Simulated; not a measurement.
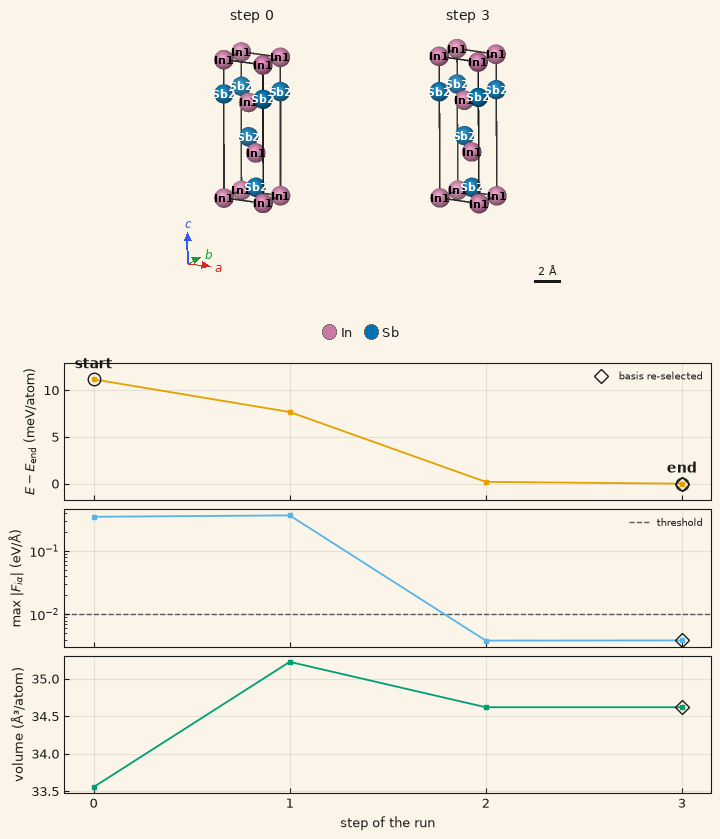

First and last geometry of a relaxation of a crystal of InSb (set up in P1), with the history of the run. The picture is a spheres-only view of the larger cell on standard axes (3 times the calculation's cell), seen slightly off an axis.

Case: all atoms moved at random, sigma 0.02 Å for each component, cell strained at random, sigma 0.03; relaxed back.

Method: DFT PBEsol, scalar-relativistic, plane waves, PAW.

Input file:
```yaml
crystal:
  lattice:
    - [0.0324546199, 3.2030087875, 3.1945348226]
    - [3.2755103567, -0.0145356656, 3.2415251081]
    - [3.2478575343, 3.2223462505, 0.0131171569]
  atoms:
    - { symbol: In, position: [0.0030734697, -0.0012224289, 0.0011136939] }
    - { symbol: Sb, position: [0.7469265303, 0.7512224289, 0.7488863061] }
basis:
  ecutwfc: 420
kpoints:
  mp_grid: { grid: [10, 10, 10] }
hamiltonian:
  xc: pbesol
scf:
  occupations: { method: gaussian, width: 0.15 }
output:
  forces: true
  stress: true
  eigenvalues: true
  write_density: true
  write_potential: true
  elf: true
  volumetric_format: npy
relax:
  adjacent_minimum: "off"
  f_tol: 0.01
  max_steps: 80
  cell: { stress_tol: 0.1 }
```

Launched with:
```bash
dft run input.yaml --threads 1 --pin off --max-ram 2560MiB --backend cpu --events-out ev --progress --plain --runs-dir out
```

**Read the history and describe the run.**

It converged. The largest moves relative to the cell, 0.013 Å, are those of In1 and Sb2. Sb2 goes along [0 −2 −1]. By element the largest moves are Sb 0.013 Å, In 0.013 Å. The drawn cell changes as follows: a 4.608 → 4.602 Å (−0.1 %), b 4.575 → 4.608 Å (+0.7 %), c 11.060 → 11.307 Å (+2.2 %), α 90.2° → 90.0°, β 89.3° → 90.0°, γ 120.3° → 120.0°; the volume changes by +3.2 %. Some distances before and after: In1–Sb2 2.742 → 2.824 Å, In1–Sb2 (another image) 2.779 → 2.822 Å, In1–Sb2 (another image) 2.828 → 2.822 Å. Within 0.06 Å the space group is R3m at the start and F-43m at the end; at a tighter tolerance it can be lower. The energy falls by 11.2 meV per atom in 2 accepted moves (3 points after the start). Largest force component: 0.35 eV/Å at the start, 0.0039 eV/Å at the end. The pressure goes from 1.54 to 0.01 GPa. The SCF was repeated once at an unchanged geometry on a basis and grid sized afresh for the cell, which shifted the energy by 0.2 meV per atom at most.

```tsv
step	E − E(0), meV/atom	largest force component, eV/Å	pressure, GPa	volume, Å³/atom	note
0	0.00	0.3499	1.54	33.557	
1	-3.49	0.3681	-0.64	35.226	
2	-10.97	0.0039	0.02	34.621	
3	-11.17	0.0039	0.01	34.621	same geometry, new basis
```

Time and hardware: the PBEsol cell relaxation behind this (2 atoms in its input) needed 4.5 min (wall time) on one thread of Intel Xeon Platinum 8259CL (Skylake/Cascade Lake), with a peak memory of 0.98 GiB. The host was shared with other jobs. The program was a development build.
